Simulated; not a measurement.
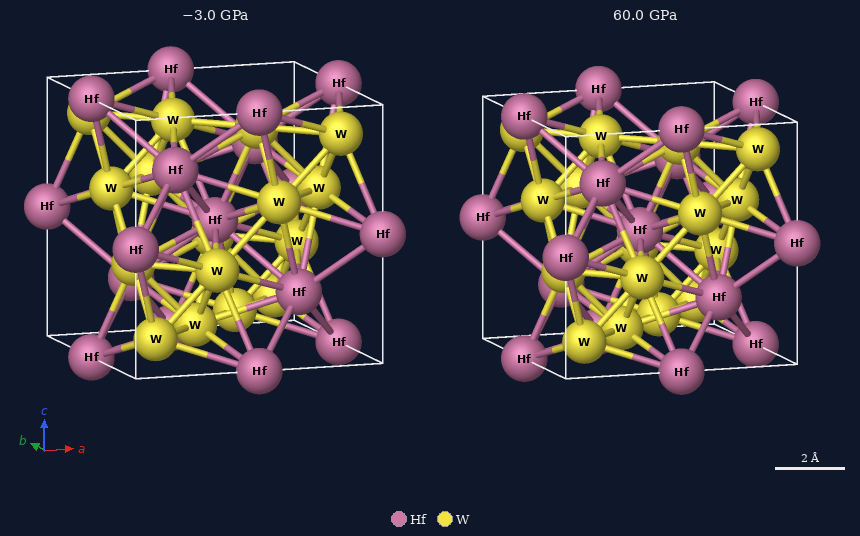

A crystal of HfW2 (set up in Fd-3m), relaxed (cell and atoms) at several target pressures. The picture shows the first and the last member. The picture is a ball-and-stick view of the conventional cell (4 times the calculation's cell), seen slightly off an axis. Lengths and directions refer to the drawn axes.

Computed with an electronic-structure code: DFT r2SCAN, scalar-relativistic, plane waves, PAW. Set-up: plane-wave cutoff 500 eV; k-point mesh 8 × 8 × 8 at −3.0 to 30.0, 10 × 10 × 10 at 60.0 GPa; occupations gaussian; smearing width 0.1 eV; no spin polarisation; cell and atoms relaxed; force threshold 0.008 eV/Å.

```csv
pressure (GPa),volume (Å³/atom),a (Å)
−3.0,18.433,7.620
0.0,18.189,7.586
3.0,17.959,7.554
8.0,17.604,7.504
15.0,17.155,7.439
30.0,?,?
60.0,15.150,7.137
```

### Estimate the missing row from the others, and compare with the calculation.

Murnaghan's form V = V₀(1 + B′P/B₀)^(−1/B′), with V₀ = 18.189 Å³ from the row at zero pressure, fits the other rows with B₀ = 230 GPa and B′ = 3.69 (largest miss 0.002 Å³). At 30.0 GPa it gives 18.189 × (1 + 3.69 × 30.0/230)^(−1/3.69) = 16.352 Å³ per atom. The calculation gives 16.344 Å³/atom (a = 7.320 Å). The estimate is 0.008 Å³/atom too high. From the first member to the last: Hf–Hf 3.299 → 3.091 Å, Hf–W 3.159 → 2.959 Å, W–W 2.694 → 2.523 Å.

The whole series:

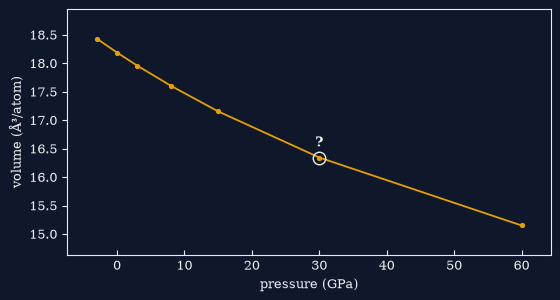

Each member starts from this one structure; whether another phase lies lower wasn't checked.

Time and hardware: 7 of the runs behind this (inputs of 6 atoms) needed 25 s to 2.3 min of wall time each (median 39 s), on one thread of AMD EPYC 9R45 (Zen 5) or Arm Neoverse V1. Of these: r2SCAN cell relaxation, 2.3 min. Launch command: `dft run input.yaml --threads 1 --pin off --max-ram 2560MiB --backend cpu --events-out ev --progress --plain --runs-dir out`. The hosts were shared with other jobs. The program was a development build.
